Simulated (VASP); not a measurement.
# A series of single points on Cu2IBr

System: Cu2IBr (R-3m, 4 atoms in the cell).
Method: Kohn-Sham DFT of a periodic cell, PBE, VASP PAW PBE potentials, recommended, no spin polarisation (VASP 6.6.1).

The 7 runs differ only in the geometry, by an even scaling of the cell at fixed fractional positions. The structure derives from a Materials Project entry.

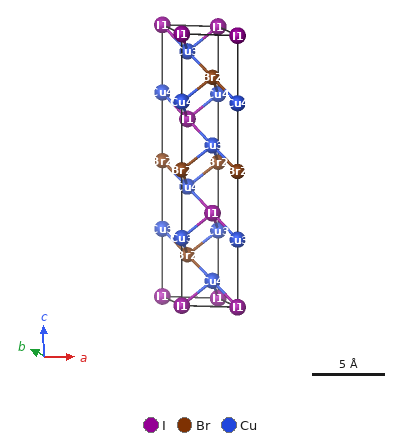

Figure 1. The structure of run 4 (ball-and-stick view of the cell 3 times as large as that of the calculation, set on its symmetry axes, seen slightly off an axis; atoms are numbered from 1 in the order of the input).

## INCAR of run 4
```
SYSTEM = Cu2IBr
PREC     = Accurate       ! precision mode
ENCUT    = 520            ! plane-wave cutoff, eV
EDIFF    = 1E-7           ! SCF threshold, eV
ISMEAR   = -1             ! smearing method
SIGMA    = 0.05           ! smearing width, eV
LREAL    = .FALSE.        ! projectors in reciprocal space
LASPH    = .TRUE.         ! aspherical terms in the spheres
NELM     = 100            ! most SCF steps
ALGO     = Normal         ! electronic algorithm
ISIF     = 2              ! what is computed and relaxed
LWAVE    = .FALSE.        ! write WAVECAR
LCHARG   = .FALSE.        ! write CHGCAR
GGA      = PE             ! functional
NBANDS   = 26             ! bands
```

## KPOINTS of run 4
```
Automatic mesh
0
G
  8 8 8
  0 0 0
```

## POSCAR of run 4
```
Cu2IBr
1.0
    1.9685310750      1.1365319461      6.3876248825
   -1.9685310750      1.1365319461      6.3876248825
    0.0000000000     -2.2730638921      6.3876248825
I Br Cu
1 1 2
Direct
    0.0000000000      0.0000000000      0.0000000000
    0.5000000000      0.5000000000      0.5000000000
    0.2490310000      0.2490310000      0.2490310000
    0.7509690000      0.7509690000      0.7509690000
```

Command:
```bash
cat potpaw_PBE.64/I/POTCAR potpaw_PBE.64/Br/POTCAR potpaw_PBE.64/Cu/POTCAR > POTCAR
mpirun -np 1 vasp_std > vasp.out
```

Lattice vectors (Å) and fractional positions of run 4:
```
   1.968531    1.136532    6.387625
  -1.968531    1.136532    6.387625
   0.000000   -2.273064    6.387625
I   0.000000  0.000000  0.000000
Br  0.500000  0.500000  0.500000
Cu  0.249031  0.249031  0.249031
Cu  0.750969  0.750969  0.750969
```

Run 6 has the same physical settings and fractional positions; its lattice vectors (Å) are:
```
   1.994436    1.151488    6.471682
  -1.994436    1.151488    6.471682
   0.000000   -2.302976    6.471682
```

## Results, with one run withheld

```tsv
run	volume per atom (Å³)	free energy per atom, from the lowest run given (meV)	pressure (GPa)
1	20.150	21.54	4.54
2	20.579	11.20	3.13
3	21.008	4.43	1.88
4	21.437	0.81	0.78
5	21.865	0.00	−0.20
6	22.294	?	?
7	22.723	5.49	−1.84
```

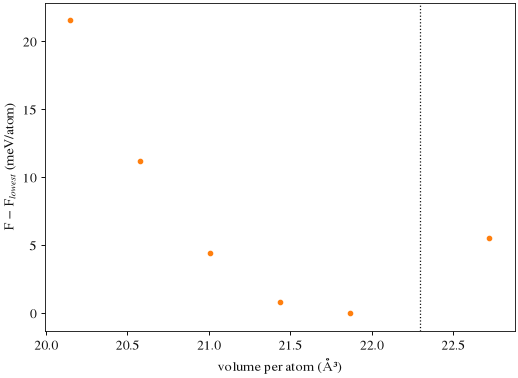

Figure 2. Free energy per atom of the runs given; the dotted line marks run 6.

Fit the runs given and predict run 6.

A cubic polynomial in V^(−2/3) (the Birch–Murnaghan form), fitted to the 6 runs given, misses them by at most 0.01 meV per atom. With x = V^(−2/3) − 0.13028 Å⁻², it reads F = 1.9017 + 1883.1 x + 4.5938e+05 x² + 2.0871e+06 x³ (meV per atom). At run 6 it gives 1.65 meV per atom, and the run itself gives 1.65. The slope of the fit gives a pressure −dF/dV of −1.04 GPa there, and the run prints −1.09 GPa. The fit has its minimum at 21.785 Å³ per atom, where V d²F/dV² gives 48 GPa. Cell shape and fractional positions are held, so this is the stiffness under even scaling; the relaxed bulk modulus wasn't computed.

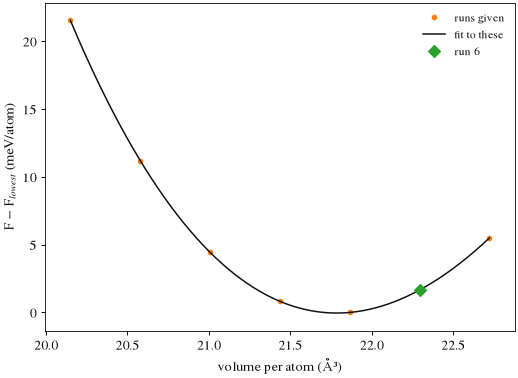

Figure 3. The fit and the withheld run.

## OSZICAR and lines of OUTCAR (run 6)
```
N       E                     dE             d eps       ncg     rms          rms(c)
DAV:   1     0.274814883633E+03    0.27481E+03   -0.15279E+04  3388   0.160E+03
DAV:   2     0.181422031150E+02   -0.25667E+03   -0.24440E+03  3406   0.328E+02
DAV:   3    -0.958022308636E+01   -0.27722E+02   -0.26694E+02  4520   0.122E+02
DAV:   4    -0.109131564699E+02   -0.13329E+01   -0.13252E+01  4374   0.252E+01
DAV:   5    -0.109591740239E+02   -0.46018E-01   -0.45981E-01  4666   0.453E+00    0.930E+00
DAV:   6    -0.108027778211E+02    0.15640E+00   -0.52492E+00  4286   0.430E+01    0.528E+00
DAV:   7    -0.105848474430E+02    0.21793E+00   -0.17502E+00  3688   0.303E+01    0.266E+00
DAV:   8    -0.105827544644E+02    0.20930E-02   -0.48937E-02  5132   0.197E+00    0.824E-01
DAV:   9    -0.105797013628E+02    0.30531E-02   -0.15210E-02  4938   0.242E+00    0.178E-01
DAV:  10    -0.105798392749E+02   -0.13791E-03   -0.20405E-03  4752   0.322E-01    0.588E-02
DAV:  11    -0.105798360946E+02    0.31803E-05   -0.14588E-04  4940   0.142E-01    0.241E-02
DAV:  12    -0.105798480065E+02   -0.11912E-04   -0.26373E-05  5082   0.819E-02    0.198E-02
DAV:  13    -0.105798487457E+02   -0.73912E-06   -0.93557E-06  4890   0.596E-02    0.352E-03
DAV:  14    -0.105798488469E+02   -0.10121E-06   -0.68344E-07  3940   0.614E-03    0.284E-03
DAV:  15    -0.105798487510E+02    0.95815E-07   -0.12316E-07  2888   0.388E-03
   1 F= -.10579849E+02 E0= -.10577267E+02  d E =-.516319E-02
[... from OUTCAR:]
  free energy    TOTEN  =       -10.57984875 eV
  energy without entropy =      -10.57468556  energy(sigma->0) =      -10.57726716
 E-fermi :   5.1323     XC(G=0):  -9.9210     alpha+bet : -9.8819
  free  energy   TOTEN  =       -10.5798487510 eV
  energy  without entropy=      -10.5746855645  energy(sigma->0) =      -10.57726716
```

Wall-clock times with 4 atoms in the input: PBE single point, 4 min; PBE equation of state (6 runs), 3.8 to 5.6 min each. They ran on one MPI rank of Intel Xeon 6975P-C (Granite Rapids). The times give a sense of scale, and aren't a controlled comparison. The hosts were shared, so the times are rough.
